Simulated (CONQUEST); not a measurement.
**A series of single points on Te**

System: Te (R-3m, 6 atoms in the cell).
Method: Kohn-Sham DFT of a periodic cell, PBEsol, PseudoDojo NC PBEsol, no spin polarisation (CONQUEST 1.3).

The 7 runs differ only in the geometry, by an even scaling of the cell at fixed fractional positions. The structure derives from a Materials Project entry.

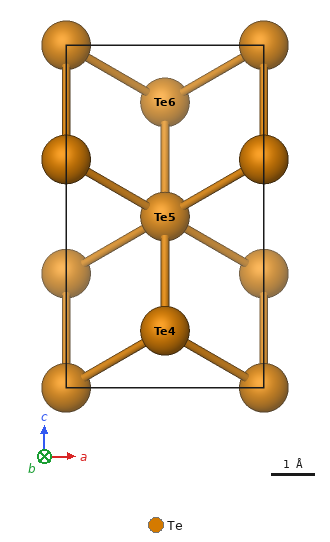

Figure 1. The structure of run 4 (ball-and-stick view of the cell of the calculation, along the b axis; atoms are numbered from 1 in the order of the input).

**Input of run 4**
```
IO.Title Te
IO.Coordinates coords.dat
IO.FractionalAtomicCoords T
IO.Iprint 2
IO.Iprint_init 1
General.NumberOfSpecies 1
General.PseudopotentialType hamann
AtomMove.TypeOfRun static
AtomMove.FullStress T
Grid.PointsAlongX 48
Grid.PointsAlongY 48
Grid.PointsAlongZ 80
DM.SolutionMethod diagon
Diag.MPMesh T
Diag.GammaCentred T
Diag.MPMeshX 6
Diag.MPMeshY 5
Diag.MPMeshZ 4
Diag.kT 0.00183747
minE.SCTolerance 1e-6
SC.MaxIters 100
IO.AtomChargeOutput T
%block ChemicalSpeciesLabel
1 127.600 Te
%endblock
```

Command:
```bash
OMP_NUM_THREADS=1 Conquest
```

Lattice vectors (Å) and fractional positions of run 4:
```
   4.611809    0.000000    0.000000
   0.000000    5.072861    0.000000
   0.000000    0.000000    7.987887
Te  0.000000  0.166667  0.666667
Te  0.000000  0.500000  0.000000
Te  0.000000  0.833333  0.333333
Te  0.500000  0.166667  0.166667
Te  0.500000  0.500000  0.500000
Te  0.500000  0.833333  0.833333
```

Run 6 has the same physical settings and fractional positions; its lattice vectors (Å) are:
```
   4.672497    0.000000    0.000000
   0.000000    5.139617    0.000000
   0.000000    0.000000    8.093003
```

**Results, with one run withheld**

```tsv
run	volume per atom (Å³)	free energy per atom, from the lowest run given (meV)	pressure (GPa)
1	29.277	35.00	5.08
2	29.900	18.27	3.51
3	30.523	7.24	2.15
4	31.146	1.32	0.88
5	31.769	0.00	−0.18
6	32.392	?	?
7	33.015	9.27	−2.13
```

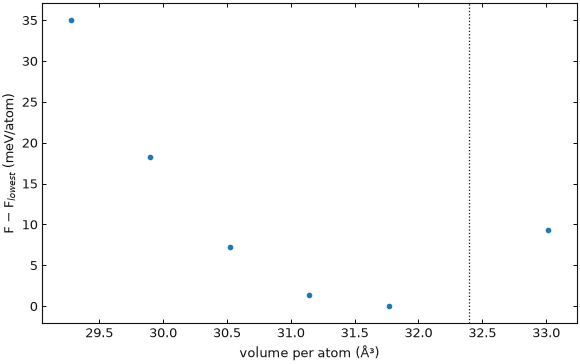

Figure 2. Free energy per atom of the runs given; the dotted line marks run 6.

Fit the runs given and predict run 6.

A cubic polynomial in V^(−2/3) (the Birch–Murnaghan form), fitted to the 6 runs given, misses them by under 0.01 meV per atom. With x = V^(−2/3) − 0.10156 Å⁻², it reads F = 3.1103 + 3963.1 x + 1.235e+06 x² + 2.9913e+06 x³ (meV per atom). At run 6 it gives 2.79 meV per atom, and the run itself gives 2.77. The slope of the fit gives a pressure −dF/dV of −1.21 GPa there, and the run prints −1.18 GPa. The fit has its minimum at 31.648 Å³ per atom, where V d²F/dV² gives 54.9 GPa. Cell shape and fractional positions are held, so this is the stiffness under even scaling; the relaxed bulk modulus wasn't computed.

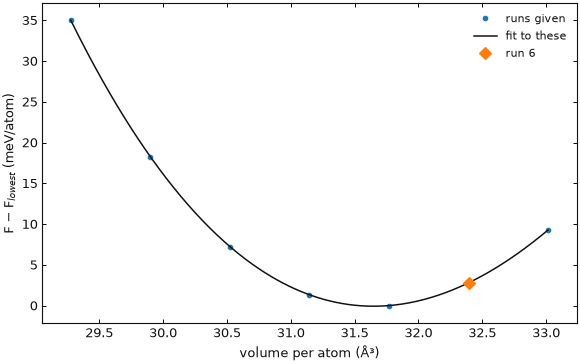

Figure 3. The fit and the withheld run.

**Some lines of the output (run 6)**
```
[...]
      Using Fermi-Dirac smearing
          Free Energy (E-TS)               :      -628.006684417300221 Ha
          DFT Total Energy                 :      -627.996206877069085 Ha
          Free Energy (E-TS)               :      -628.000705795430804 Ha
          DFT Total Energy                 :      -627.998476775022255 Ha
          Free Energy (E-TS)               :      -628.000049381704684 Ha
          DFT Total Energy                 :      -627.998735931357032 Ha
          Free Energy (E-TS)               :      -628.000050190430329 Ha
          DFT Total Energy                 :      -627.998736098426662 Ha
      | Free Energy as E-TS      =      -628.000050190430329 Ha
      |* DFT total energy        =      -627.998736098426662 Ha
    force: Average pressure:     -1.18208878 GPa
```

Notes: With a small basis of atomic orbitals these values can differ much from converged plane-wave results.

Time and hardware: 7 timed runs behind this (PBEsol equation of state) took 55 to 75 s of wall time each (median 63 s), on one thread of Intel Xeon Platinum 8259CL (Skylake/Cascade Lake). The hosts were shared with other jobs.
